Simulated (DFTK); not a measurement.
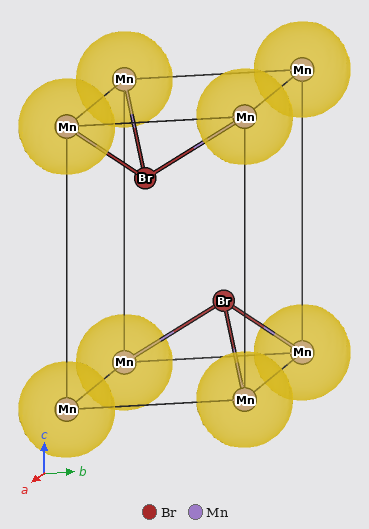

Figure 1: MnBr$_{2}$. Isosurfaces of the magnetisation density (up minus down) at +0.15 (yellow) and −0.15 e/Å³ (cyan), seen slightly off an axis. Sticks mark near contacts.

Space group P-3m1; not relaxed (largest force 0.4 eV/Å); spin-polarised.

These are results of DFTK 0.8.2, Kohn-Sham DFT of a periodic cell, PBEsol, dojo.nc.sr.PBEsol.v0_4_1.standard.upf, not measurements.

> Which atoms carry the moments, and with what signs?

The spin density sits on Mn: +4.7 μB in one cell of 3 atoms, with smaller moments on other sites: Br (up to +0.17 μB): parallel moments, as they must be, since the calculation's own cell holds one magnetic site. The cell of the calculation (3 atoms) carries 5.0 μB of net spin moment.

The PBEsol single point behind this (3 atoms in its input) took 42 min (wall time) on one thread of Intel Xeon at 2.5 GHz (Skylake/Cascade Lake). Launch command: `julia --threads=1 run.jl`. The host was shared with other jobs.
